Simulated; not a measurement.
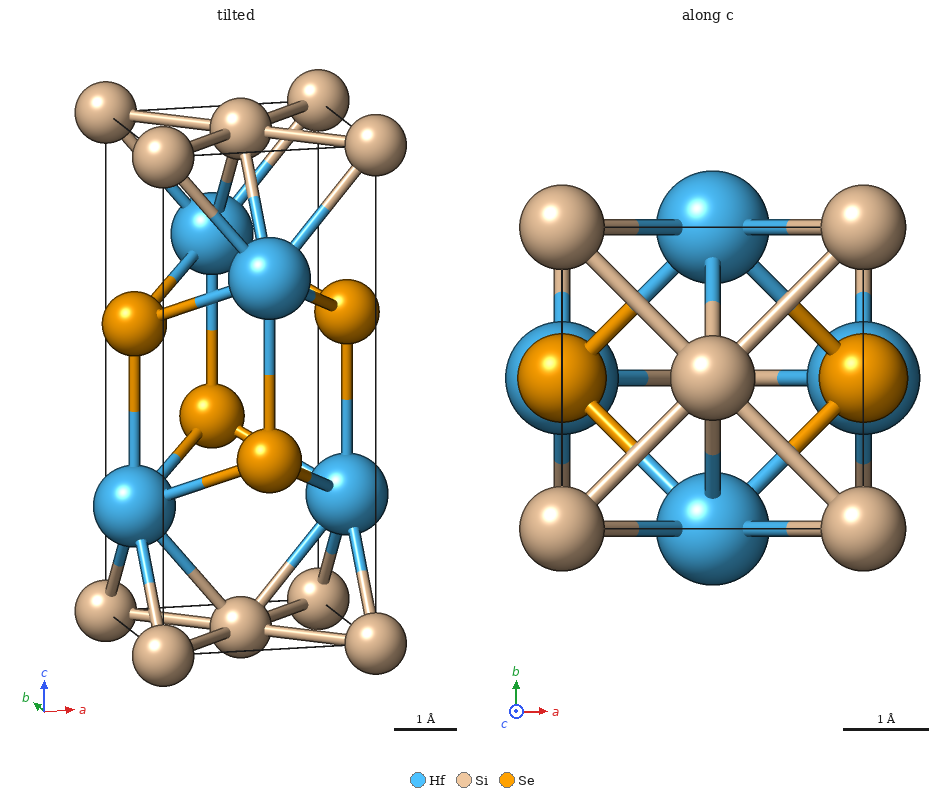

Structure drawing (ball-and-stick), viewed slightly off an axis and along the c axis. The frame is the conventional unit cell; atoms at its boundary are shown with their periodic copies. Cell: a = 3.57 Å, b = 3.57 Å, c = 8.27 Å, α = 90.00°, β = 90.00°, γ = 90.00°.

The structure was taken from a structure as deposited in the Crystallography Open Database. Earlier steps of the study, as a rule a relaxation of our own, may have changed the cell and positions, so they can lie some per cent off the listed ones. The program was used for an electronic-structure calculation on it.

### Summary of the structure:

The solid is HfSiSe. Space group: P4/nmm (No. 129). Lattice: primitive tetragonal. It belongs to the family called PbFCl type. Atoms per cell: 6 (2 Hf, 2 Si, 2 Se). The coordination, counted out to bonding distance, is Hf 9, Si 8 and Se 5. Some metal-metal contacts may not be counted.

Run with DFT PBEsol, scalar-relativistic, plane waves, PAW and these settings: a kinetic-energy cutoff of 420 eV, a 10×10×4 k-point grid, Gaussian smearing of 0.1 eV, no spin polarisation.

### Is the electronic structure metallic or gapped?

No gap: in this calculation bands cross the Fermi level.

### Give the Bader charge of each element.

Hf +1.58 e; Si -0.58 e; Se -1.00 e.

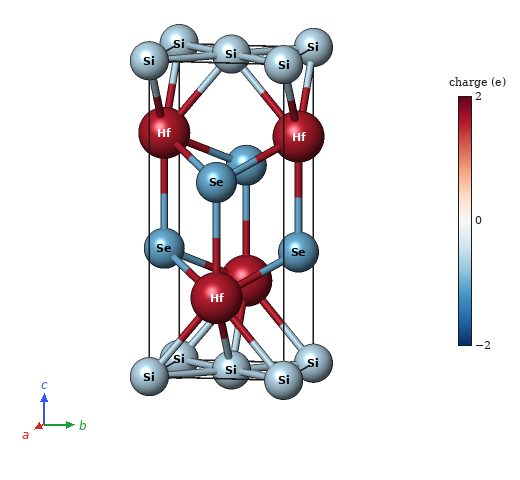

The atoms coloured by those charges. The run's cell of 6 atoms is drawn.

### Does this geometry sit at a stationary point of the energy?

Yes. All forces vanish to within 0.01 eV/Å. The pressure is 0.0 GPa, close to zero.

A run of the PBEsol single point behind this (6 atoms in its input) took 2.2 min of wall time on one thread of Arm Neoverse V1, with a peak memory of 0.78 GiB. Command: `dft run input.yaml --threads 1 --pin off --max-ram 2560MiB --backend cpu --events-out ev --progress --plain --runs-dir out`. The host was shared with other jobs. The program was a development build.
